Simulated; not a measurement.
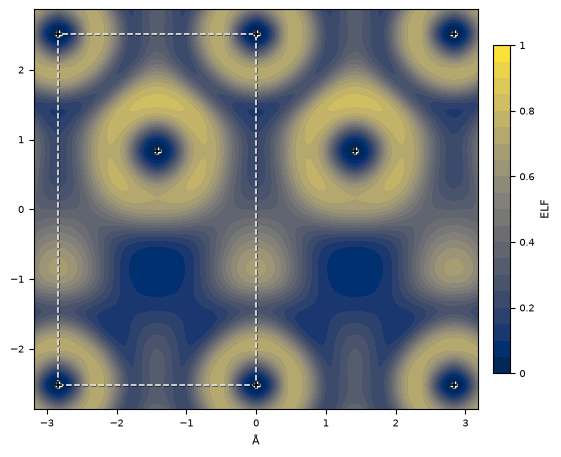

The electron localisation function on a plane through atoms (crosses mark nuclei in the plane).

These are results of an electronic-structure code, Kohn-Sham DFT of a periodic cell, PBE, built-in PAW, not measurements.

Candidates:
A. MgO, a = 4.19 Å, b = 4.19 Å, c = 4.19 Å, α = 90.00°, β = 90.00°, γ = 90.00°. Space group Fm-3m; a cell that goes back to a database of computed crystals (as listed there, or changed since), not necessarily the ambient phase; computed pressure about 7 GPa in this cell.
B. WC, a = 2.91 Å, b = 2.91 Å, c = 2.84 Å, α = 90.00°, β = 90.00°, γ = 120.00°. Space group P-6m2; computed pressure about 6 GPa in this cell.
C. Sc, a = 3.86 Å, b = 3.86 Å, c = 3.46 Å, α = 90.00°, β = 90.00°, γ = 90.00°. Space group I4/mmm; a cell that goes back to a database of computed crystals (as listed there, or changed since), not necessarily the ambient phase.

Which candidate gave the map?

Answer. Candidate B: WC on the (110) plane of the conventional cell, which holds W and C. W–C (2.20 Å): the ELF peaks at about 0.80 in the valence shell of C, 0.7 Å from its nucleus, and is about 0.30 at the midpoint. W–W (2.84 Å): the ELF is about 0.30 at the midpoint.

Timing: 3 timed runs behind this (PBE single point) took 1.9 to 2.7 s of wall time each, on one thread of Intel Xeon at 2.3 GHz. Launch command: `dft run input.yaml --threads 1 --pin off --max-ram 3584MiB --backend cpu --events-out ev --progress --plain --runs-dir out`. The hosts were shared with other jobs. The program was a development build.
